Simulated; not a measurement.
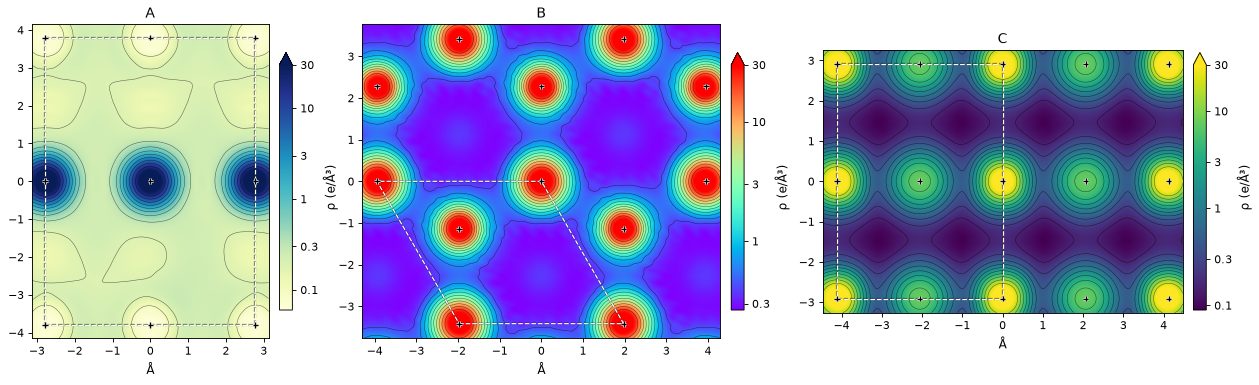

The valence pseudo-density of 3 systems, each on a plane through atoms (crosses mark nuclei in the plane).

Level of theory: DFT PBEsol, scalar-relativistic, plane waves, PAW.

System 1: Al₃Cu, the (100) plane of the conventional cell. Space group P1; a structure from a database of computed crystals, not necessarily the ambient phase; changed on purpose from its base cell (atom 5 moved 0.45 A); not relaxed (largest force 1.6 eV/Å); computed without spin polarisation.

System 2: Co₂Ge, the (001) plane of the conventional cell. Space group P6₃/mmc; a cell that goes back to a database of computed crystals (as listed there, or changed since), not necessarily the ambient phase; computed without spin polarisation.

```yaml
crystal:
  lattice:
    - [3.94742, 0.00000, 0.00000]
    - [-1.97371, 3.41856, 0.00000]
    - [0.00000, 0.00000, 4.93151]
  atoms:
    - { symbol: Co, position: [0.66667, 0.33333, 0.25000] }
    - { symbol: Co, position: [0.00000, 0.00000, 0.50000] }
    - { symbol: Co, position: [0.00000, 0.00000, 0.00000] }
    - { symbol: Co, position: [0.33333, 0.66667, 0.75000] }
    - { symbol: Ge, position: [0.33333, 0.66667, 0.25000] }
    - { symbol: Ge, position: [0.66667, 0.33333, 0.75000] }
```

System 3: CoNi₃O₄, the (101) plane of the conventional cell. Space group Pm-3m; a cell that goes back to a database of computed crystals (as listed there, or changed since), not necessarily the ambient phase; spin-polarised.

```xyz
8
Lattice="4.1203 0.0000 0.0000 0.0000 4.1203 0.0000 0.0000 0.0000 4.1203" Properties=species:S:1:pos:R:3 pbc="T T T"
Ni    0.0000    2.0601    0.0000
Ni    2.0601    0.0000    0.0000
Co    2.0601    2.0601    2.0601
Ni    0.0000    0.0000    2.0601
O     2.0601    2.0601    0.0000
O     0.0000    0.0000    0.0000
O     0.0000    2.0601    2.0601
O     2.0601    0.0000    2.0601
```

> Which map belongs to which system?

Panel A is system 1, Al₃Cu: the plane holds Al and Cu. Cu–Cu (2.78 Å): the density is about 0.25 e/Å³ at the midpoint. Panel B is system 2, Co₂Ge: the plane holds Co and Ge. Co–Ge (2.28 Å): ρ is about 0.53 e/Å³ halfway. Panel C is system 3, CoNi₃O₄: the plane holds Ni, Co and O. Ni–O (2.06 Å): the density is about 0.5 e/Å³ at the midpoint.

Wall-clock times: PBEsol single point (8 atoms), 52 s on 2 threads; PBEsol cell relaxation (2 runs, 6 to 8 atoms), 2.4 to 2.8 min each on one thread. They ran on Arm Neoverse N1 or Intel Xeon Platinum 8488C (Sapphire Rapids). Launch command of the longest: `dft run input.yaml --threads 1 --pin off --max-ram 2560MiB --backend cpu --events-out ev --progress --plain --runs-dir out`. Each time covers all that its run computed. The hosts were shared, so the times are rough. The program was a development build.
